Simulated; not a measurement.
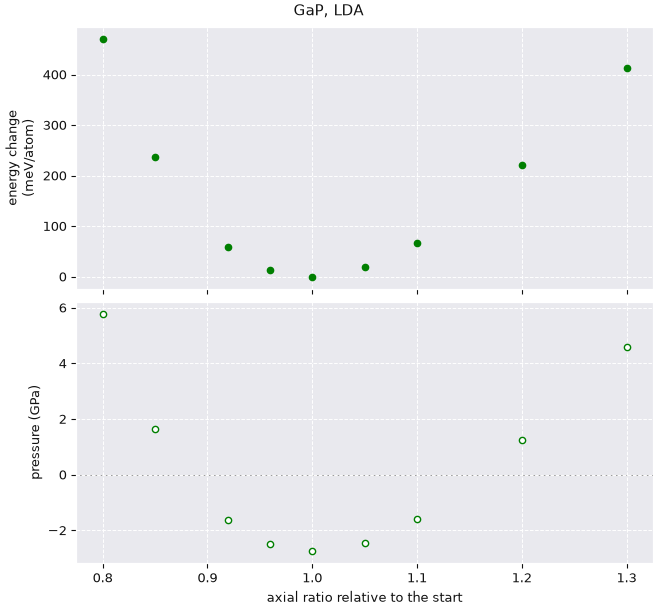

The figure shows the energy change and pressure against relative axial ratio for GaP, space group P6_3mc (No. 186).

Cell as given: a = 3.842 Å, b = 3.842 Å, c = 6.333 Å, α = 90.00°, β = 90.00°, γ = 120.00°; 4 atoms.

Method: deformation of a crystal at fixed volume, lengths along the axis scaled against those across it, fractional coordinates fixed, by plane-wave density functional theory with PAW datasets, free energies less that of the undisturbed cell, pressure positive in compression; scalar-relativistic. Level: LDA, no spin polarisation.

```tsv
setting	value
wave cutoff	420 eV
k mesh	6×6×4
occupations	Gaussian
smearing width	0.05 eV
k shift	(0, 0, 0) (mesh steps)
start	as given
path	axial
axis direction	(0, 0, 1) (Cartesian unit vector)
```

Give the values behind the plot as a table.

| axial ratio relative to the start | energy change (meV/atom) | pressure (GPa) |
| --- | --- | --- |
| 0.80 | 470 | 5.787 |
| 0.85 | 237 | 1.657 |
| 0.92 | 58 | −1.629 |
| 0.96 | 13 | −2.474 |
| 1.00 | 0 | −2.749 |
| 1.05 | 18 | −2.454 |
| 1.10 | 66 | −1.606 |
| 1.20 | 221 | 1.253 |
| 1.30 | 413 | 4.572 |

Note: coarse k mesh; gap closes along the scan on a mesh chosen for the insulator; reference crystal is not relaxed; the atomic fractions, and in a volume scan the shape, are frozen while scaling, which makes layered, chain and framework solids too stiff.

Timing: 9 of the runs behind this (LDA single point; inputs of 4 atoms) needed 3.5 to 4.6 s of wall time each (median 4.3 s), on one thread of Intel Xeon Platinum 8375C (Ice Lake). Launch command: `dft run input.yaml --threads 1 --pin off --max-ram 2560MiB --backend cpu --events-out ev --progress --plain --runs-dir out`. The hosts were shared, and the program was a development build.
